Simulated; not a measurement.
The coordinates of a crystal:

```cif
data_structure
_symmetry_space_group_name_H-M 'P 3 m 1'
_symmetry_Int_Tables_number 156
_cell_length_a 2.4650
_cell_length_b 2.4650
_cell_length_c 26.8905
_cell_angle_alpha 90.000
_cell_angle_beta 90.000
_cell_angle_gamma 120.000
_cell_volume 141.50
loop_
_atom_site_label
_atom_site_type_symbol
_atom_site_symmetry_multiplicity
_atom_site_Wyckoff_symbol
_atom_site_fract_x
_atom_site_fract_y
_atom_site_fract_z
_atom_site_occupancy
C1 C 1 a 0.00000 0.00000 0.29004 1
C2 C 1 b 0.33333 0.66667 0.29004 1
C3 C 1 a 0.00000 0.00000 0.41506 1
C4 C 1 c 0.66667 0.33333 0.41506 1
C5 C 1 a 0.00000 0.00000 0.54095 1
C6 C 1 b 0.33333 0.66667 0.54092 1
C7 C 1 a 0.00000 0.00000 0.66778 1
O1 O 1 a 0.00000 0.00000 0.70996 1
```

What would you see if this were drawn?

Chemical formula C7O. Cell content: 7 C, 1 O, that is 1 formula unit. Around each O lies one C at 1.13 Å. Neighbours within bonding distance: C 1 to 3 (mean 2.7).

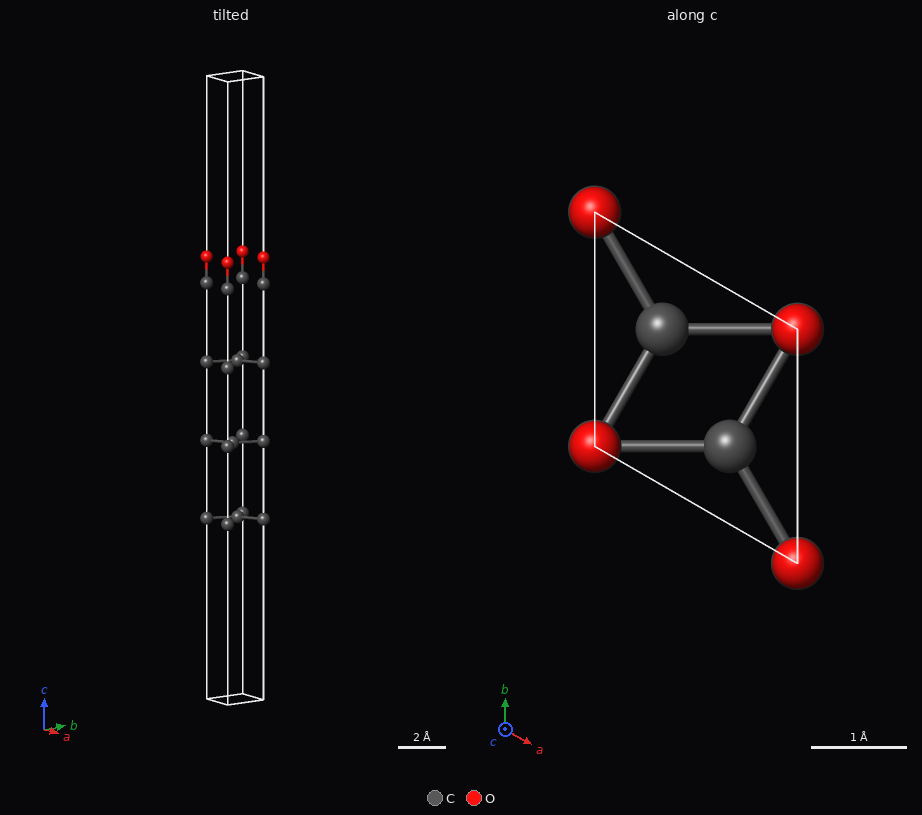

The crystal in a ball-and-stick representation, seen slightly off an axis and along the c axis. The simulation cell is drawn as a box. Colours: carbon dark grey, oxygen red.

Starting structure: a structure based on an entry of the Crystallography Open Database, from which, or from its relaxed cell, a slab was cut and an adsorbate added. The atoms were relaxed in a fixed cell with DFT PBE+D3(BJ), scalar-relativistic, plane waves, PAW, but for two held in place.

Run time: the PBE+D3(BJ) relaxation behind this (8 atoms in its input) took 81 s (wall time) on one thread (processor not recorded). The program was a development build.
